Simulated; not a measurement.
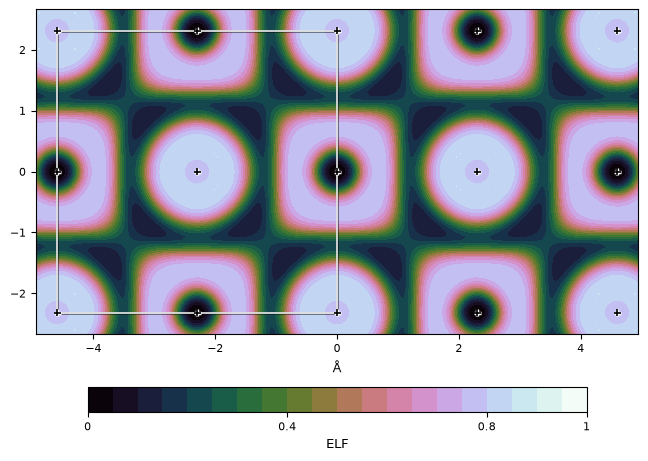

The ELF on a plane through atoms (crosses mark nuclei in the plane).

Theory: DFT PBEsol, scalar-relativistic, plane waves, PAW.

Candidates:
A. ReB₂, a = 2.89 Å, b = 2.89 Å, c = 7.46 Å, α = 90.00°, β = 90.00°, γ = 120.00°. Space group P6₃/mmc; computed without spin polarisation.
B. ZnS, a = 5.36 Å, b = 5.36 Å, c = 5.36 Å, α = 90.00°, β = 90.00°, γ = 90.00°. Space group F-43m.
C. HfC, a = 3.27 Å, b = 3.27 Å, c = 4.60 Å, α = 89.99°, β = 89.99°, γ = 90.00°. Space group I4/mmm; changed on purpose from its base cell (band edges of the strained film's bulk).

**Which candidate gave the map?**

Candidate C: HfC on the (110) plane of the conventional cell, which holds Hf and C. Hf–C (2.30 Å): the ELF peaks at about 0.80 in the valence shell of C, 0.7 Å from its nucleus, and is about 0.25 at the midpoint: no localised pair shows between them.

Wall times: PBEsol single point (2 runs, 2 to 6 atoms), 5 to 9 s each on 1 to 2 threads (processor not recorded); PBEsol cell relaxation (2 atoms), 8.5 s on 2 threads of Arm Neoverse V1. This isn't a like-for-like benchmark. Some hosts were shared, and the program was a development build.
